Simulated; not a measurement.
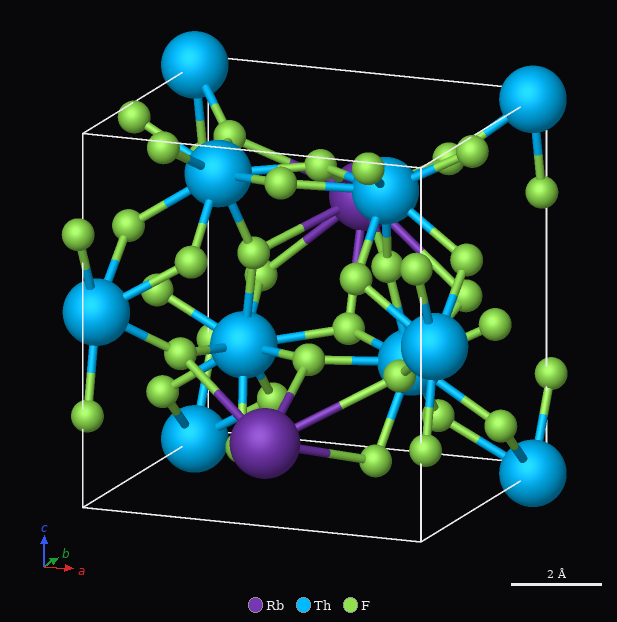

We look at a ball-and-stick model of the crystal slightly off an axis. The frame is the conventional unit cell; atoms at its boundary are shown with their periodic copies.

Cell dimensions are a = 8.176 Å, b = 7.445 Å, c = 8.649 Å, α = 90.00°, β = 90.00°, γ = 90.00°.

Bonds shown: F–Rb up to 3.60 Å, F–Th up to 2.94 Å (cut-off distances).

The composition is RbTh$_{3}$F$_{13}$.

Question: What does the coordination shell of Th look like?

Answer: Nine F at about 2.3 to 2.5 Å.

Question: What is the topology of the bonding, in broad terms?

Answer: The bonds build a three-dimensional framework.

Starting structure: a structure as deposited in the Crystallography Open Database. Earlier steps of the study may have refined or changed the cell and positions. It was run through an electronic-structure code as a DFT input.

At this level of theory the cell isn't at rest (force components up to 1.1 eV/Å), so its distances can differ from those at equilibrium, the more so the softer the solid.

Timing: a run of the calculation behind this (34 atoms in its input) took 88 s on one thread of Intel Xeon Platinum 8559C (Emerald Rapids). The host was shared, so the time is rough. The program was a development build.
